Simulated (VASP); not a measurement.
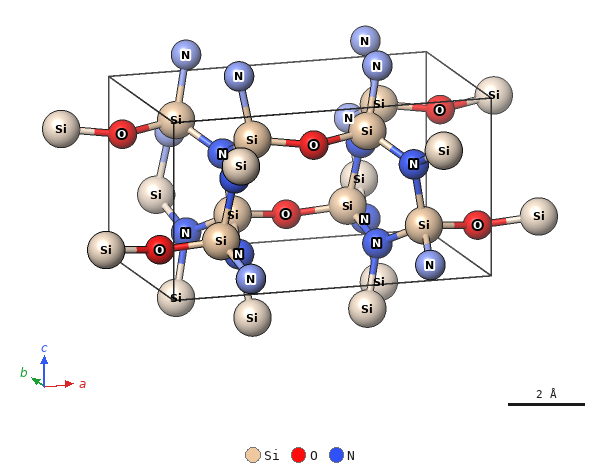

Figure 1. The structure as given in the input (ball-and-stick view of the cell 2 times as large as that of the calculation, set on its symmetry axes, seen slightly off an axis; neighbours outside the cell are drawn fainter). Near neighbours in the crystal (not all of them lie inside the picture): Si has 3 N at 1.67 to 1.76 Å and 1 O at 1.65 Å; O has 2 Si at 1.65 Å; N has 3 Si at 1.67 to 1.76 Å.

**Run report: Si2N2O, dielectric calculation (part 1 of 2)**

- system: Si2N2O (10 atoms in the cell)
- method: Kohn-Sham DFT of a periodic cell, PBEsol, VASP PAW PBE potentials, recommended, no spin polarisation (VASP 6.6.1)

The structure derives from an entry of the Crystallography Open Database. It belongs to a series of runs on one base structure; here: grid = ENCUT=340 k=3x3x3 EDIFF=1e-08 PREC=Accurate LREAL=False SIGMA=0.01.

### INCAR
```
ALGO     = Normal         # electronic algorithm
EDIFF    = 1E-8           # SCF threshold, eV
ENCUT    = 340            # plane-wave cutoff, eV
GGA      = PS             # functional
ISIF     = 2              # what is computed and relaxed
ISMEAR   = 0              # smearing method
LASPH    = T              # aspherical terms in the spheres
LCHARG   = F              # write CHGCAR
LEPSILON = T              # dielectric tensor by DFPT
LREAL    = F              # projectors in reciprocal space
LWAVE    = F              # write WAVECAR
NELM     = 100            # most SCF steps
PREC     = Accurate       # precision mode
SIGMA    = 0.01           # smearing width, eV
```

### KPOINTS
```
k-points
0
Gamma
  3 3 3
```

### POSCAR
```
Si2N2O
1.0
    4.4345000000     -2.7465000000      0.0000000000
    4.4345000000      2.7465000000      0.0000000000
    0.0000000000      0.0000000000      4.8490000000
Si O N
4 2 4
Direct
    0.0278000000      0.3338000000      0.2310000000
    0.9722000000      0.6662000000      0.7310000000
    0.6662000000      0.9722000000      0.2310000000
    0.3338000000      0.0278000000      0.7310000000
    0.7875000000      0.2125000000      0.2700000000
    0.2125000000      0.7875000000      0.7700000000
    0.0913000000      0.3441000000      0.8760000000
    0.9087000000      0.6559000000      0.3760000000
    0.6559000000      0.9087000000      0.8760000000
    0.3441000000      0.0913000000      0.3760000000
```

Run on 1 thread of Intel Xeon (Granite Rapids), 64 GiB of memory available, shared host.

Command:
```bash
cat potpaw_PBE.64/Si/POTCAR potpaw_PBE.64/O/POTCAR potpaw_PBE.64/N/POTCAR > POTCAR
mpirun -np 1 vasp_std > vasp.out
```

### OSZICAR
```
N       E                     dE             d eps       ncg     rms          rms(c)
DAV:   1     0.207909879956E+03    0.20791E+03   -0.19465E+04   480   0.105E+03
DAV:   2    -0.798936926917E+02   -0.28780E+03   -0.28054E+03   652   0.269E+02
DAV:   3    -0.951375017334E+02   -0.15244E+02   -0.15182E+02   576   0.715E+01
DAV:   4    -0.953646386954E+02   -0.22714E+00   -0.22667E+00   600   0.917E+00
DAV:   5    -0.953697415081E+02   -0.51028E-02   -0.50984E-02   564   0.133E+00    0.253E+01
DAV:   6    -0.850536415315E+02    0.10316E+02   -0.39888E+01   558   0.304E+01    0.123E+01
DAV:   7    -0.848436818145E+02    0.20996E+00   -0.16511E+00   640   0.614E+00    0.553E+00
DAV:   8    -0.847779945821E+02    0.65687E-01   -0.95099E-02   576   0.192E+00    0.163E+00
DAV:   9    -0.847758504784E+02    0.21441E-02   -0.19776E-02   576   0.908E-01    0.295E-01
DAV:  10    -0.847777606444E+02   -0.19102E-02   -0.30779E-03   624   0.356E-01    0.118E-01
[... 103 further cycles ...]
RMM:   4    -0.892424361132E+00   -0.29871E-01   -0.27719E-02   838   0.811E-01    0.156E-01
RMM:   5    -0.901105142561E+00   -0.86808E-02   -0.62083E-04   851   0.139E-01    0.605E-02
RMM:   6    -0.903958455895E+00   -0.28533E-02   -0.17712E-04   815   0.727E-02    0.106E-02
RMM:   7    -0.904540083164E+00   -0.58163E-03   -0.82607E-06   863   0.166E-02    0.628E-03
RMM:   8    -0.904748048225E+00   -0.20797E-03   -0.19363E-06   804   0.788E-03    0.951E-04
RMM:   9    -0.904780505090E+00   -0.32457E-04   -0.41853E-07   863   0.174E-03    0.354E-04
RMM:  10    -0.904788059409E+00   -0.75543E-05   -0.26256E-07   834   0.875E-04    0.172E-04
RMM:  11    -0.904785978797E+00    0.20806E-05   -0.33438E-07   805   0.512E-04    0.277E-05
RMM:  12    -0.904785256553E+00    0.72224E-06   -0.28942E-07   682   0.311E-04    0.126E-05
RMM:  13    -0.904785179487E+00    0.77066E-07   -0.32327E-07   625   0.295E-04    0.495E-06
```

### Parts of OUTCAR
```
EDIFF = 1E-8
   ENCUT = 340
   GGA = PS
   ISIF = 2
   ISMEAR = 0
   LASPH = T
   LEPSILON = T
   LREAL = F
   NELM = 100
   PREC = Accurate

 Found      8 irreducible k-points:

 Following reciprocal coordinates:
            Coordinates               Weight
  0.000000  0.000000  0.000000      1.000000
  0.333333 -0.000000  0.000000      4.000000
  0.333333  0.333333  0.000000      2.000000
 -0.333333  0.333333  0.000000      2.000000
  0.000000  0.000000  0.333333      2.000000
  0.333333 -0.000000  0.333333      8.000000
   k-points           NKPTS =      8   k-points in BZ     NKDIM =      8   number of bands    NBANDS=     30
   number of dos      NEDOS =    301   number of ions     NIONS =     10
   total plane-waves  NPLWV =  30720
   dimension x,y,z NGX =    32 NGY =   32 NGZ =   30
   dimension x,y,z NGXF=    64 NGYF=   64 NGZF=   60
   ions per type =               4   2   4
   NGX,Y,Z   is equivalent  to a cutoff of  10.20, 10.20, 10.29 a.u.
   NGXF,Y,Z  is equivalent  to a cutoff of  20.40, 20.40, 20.57 a.u.
 SYSTEM =  unknown system
   PREC   = accura    normal or accurate (medium, high low for compatibility)
   ISTART =      0    job   : 0-new  1-cont  2-samecut
   ICHARG =      2    charge: 1-file 2-atom 10-const
   ISPIN  =      1    spin polarized calculation?
   LNONCOLLINEAR =      F non collinear calculations
   LSORBIT =      F    spin-orbit coupling
   LASPH  =      T    aspherical Exc in radial PAW
   ENCUT  =  340.0 eV  24.99 Ry    5.00 a.u.   7.84  7.84  7.29*2*pi/ulx,y,z
   NELM   =    100;   NELMIN=  2; NELMDL= -5     # of ELM steps
   EDIFF  = 0.1E-07   stopping-criterion for ELM
   LREAL  =      F    real-space projection
   EDIFFG = 0.1E-06   stopping-criterion for IOM
   NSW    =      0    number of steps for IOM
   IBRION =     -1    ionic relax: 0-MD 1-quasi-New 2-CG
   NFREE  =      0    steps in history (QN), initial steepest desc. (CG)
   ISIF   =      2    stress and relaxation
   ISYM   =      2    0-nonsym 1-usesym 2-fastsym
   POTIM  = 0.5000    time-step for ionic-motion
   TEBEG  =    0.0;   TEEND  =   0.0 temperature during run
   PSTRESS=    0.0 pullay stress
   NELECT =      48.0000    total number of electrons
   NUPDOWN=      -1.0000    fix difference up-down
   EMIN   =  10.00;   EMAX   =-10.00  energy-range for DOS
   EFERMI =   0.00;   METHOD = LEGACY
   ISMEAR =     0;   SIGMA  =   0.01  broadening in eV -4-tet -1-fermi 0-gaus
   EFERMI_NEDOS =   21; number of points for ismear=-14 and -15
   IALGO  =     38    algorithm
   IMIX   =      4    mixing-type and parameters
     AMIX     =   0.40;   BMIX     =  1.00
     AMIX_MAG =   1.60;   BMIX_MAG =  1.00
  volume/ion in A,a.u.               =      11.81        79.71
  Fermi-wavevector in a.u.,A,eV,Ry     =   1.212606  2.291493 20.006192  1.470414
  Thomas-Fermi vector in A             =   2.348085
   LORBIT       =      0    0 simple, 1 ext, 2 COOP (PROOUT), +10 PAW based schemes
   GGA     = PS    functional components
   LHFCALC =     F    Hartree Fock is set to
   AEXX    =    0.0000 exact exchange contribution
   IVDW    =     0    specifies the selected vdW correction
   LEPSILON=     T    determine dielectric tensor
   LRPA    =     F    only Hartree local field effects (RPA)
 non-spin polarized calculation
 Gauss-broadening in eV      SIGMA  =   0.01
  energy-cutoff  :      340.00
  volume of cell :      118.12
 maximum number of plane-waves:      1695
   NGX = 15   NGY = 15   NGZ = 15

--------------------------------------- Ionic step        1  -------------------------------------------

 number of electron      48.0000011 magnetization

 E-fermi :   4.0675     XC(G=0): -10.0103     alpha+bet :-12.3328

 val. band max:        3.9728982783   @ k =   0.0000   0.0000   0.0000
 cond. band min:       9.0382385984   @ k =   0.0000   0.0000   0.0000
 fundamental gap:      5.0653403201
 Fermi energy:         4.0675384870

 k-point     1 :       0.0000    0.0000    0.0000
  band No.  band energies     occupation
      1     -15.1079      2.00000
      2     -14.4983      2.00000
      3     -12.3381      2.00000
      4     -10.6172      2.00000
      5     -10.5816      2.00000
      6     -10.4628      2.00000
      7      -5.1758      2.00000
      8      -4.7748      2.00000
      9      -4.4260      2.00000
     10      -2.4226      2.00000
     11      -1.6588      2.00000
     12      -1.6171      2.00000
     13      -1.1621      2.00000
     14      -0.5796      2.00000
     15      -0.0822      2.00000
     16       0.7834      2.00000
     17       1.3073      2.00000
     18       1.7812      2.00000
     19       1.9523      2.00000
     20       2.2048      2.00000
     21       2.4423      2.00000
     22       2.8075      2.00000
     23       3.0634      2.00000
     24       3.9729      2.00000
     25       9.0382      0.00000
     26      10.3187      0.00000
     27      10.4799      0.00000
     28      11.4290      0.00000
     29      11.8649      0.00000
     30      12.3280      0.00000

 k-point     2 :       0.3333   -0.0000    0.0000
  band No.  band energies     occupation
      1     -14.9358      2.00000
      2     -14.5281      2.00000
      3     -12.3125      2.00000
      4     -11.6959      2.00000
      5     -10.3181      2.00000
      6     -10.0773      2.00000
      7      -4.9761      2.00000
      8      -4.3894      2.00000
      9      -3.4968      2.00000
     10      -2.7472      2.00000
     11      -2.0479      2.00000
     12      -1.6805      2.00000
     13      -1.1061      2.00000
     14      -0.3777      2.00000
     15       0.1737      2.00000
     16       0.4098      2.00000
     17       1.1665      2.00000
     18       1.2503      2.00000
     19       1.6726      2.00000
     20       1.8786      2.00000
     21       2.2371      2.00000
     22       2.7504      2.00000
     23       3.1431      2.00000
     24       3.7069      2.00000
     25      10.2420      0.00000
     26      10.5611      0.00000
     27      11.0223      0.00000
     28      11.3804      0.00000
     29      11.7705      0.00000
     30      12.2514      0.00000

 k-point     3 :       0.3333    0.3333    0.0000
  band No.  band energies     occupation
      1     -14.8299      2.00000
      2     -14.5127      2.00000
      3     -12.9392      2.00000
      4     -10.5832      2.00000
      5     -10.5753      2.00000
      6     -10.4310      2.00000
      7      -5.0872      2.00000
      8      -4.0584      2.00000
      9      -3.6677      2.00000
     10      -2.6556      2.00000
     11      -2.1702      2.00000
     12      -1.6280      2.00000
     13      -1.1351      2.00000
     14      -0.9886      2.00000
     15       0.4928      2.00000
     16       0.7553      2.00000
     17       1.0820      2.00000
     18       1.2342      2.00000
     19       1.5856      2.00000
     20       1.9656      2.00000
     21       2.2169      2.00000
     22       2.9483      2.00000
     23       3.3653      2.00000
     24       3.6560      2.00000
     25       9.9082      0.00000
     26      10.3390      0.00000
     27      10.7996      0.00000
     28      11.4467      0.00000
     29      11.6704      0.00000
     30      12.1985      0.00000

 k-point     4 :      -0.3333    0.3333    0.0000
  band No.  band energies     occupation
      1     -14.7815      2.00000
      2     -14.5227      2.00000
      3     -12.8017      2.00000
      4     -11.4388      2.00000
      5     -10.3383      2.00000
      6     -10.1160      2.00000
      7      -5.0094      2.00000
      8      -3.3465      2.00000
      9      -3.0442      2.00000
     10      -2.9814      2.00000
     11      -2.6841      2.00000
     12      -2.1161      2.00000
     13      -0.8621      2.00000
     14      -0.5835      2.00000
     15       0.1930      2.00000
     16       0.5606      2.00000
     17       1.0118      2.00000
     18       1.2446      2.00000
     19       1.4824      2.00000
     20       2.0518      2.00000
     21       2.1075      2.00000
     22       2.6846      2.00000
     23       3.3068      2.00000
     24       3.3319      2.00000
     25      10.5460      0.00000
     26      10.9173      0.00000
     27      11.1404      0.00000
     28      11.3809      0.00000
     29      12.0691      0.00000
     30      12.1446      0.00000
```

Cost: the VASP run behind this (10 atoms in its input) took 91 s of wall time on one MPI rank of Intel Xeon 6975P-C (Granite Rapids). The machine was shared with other jobs.
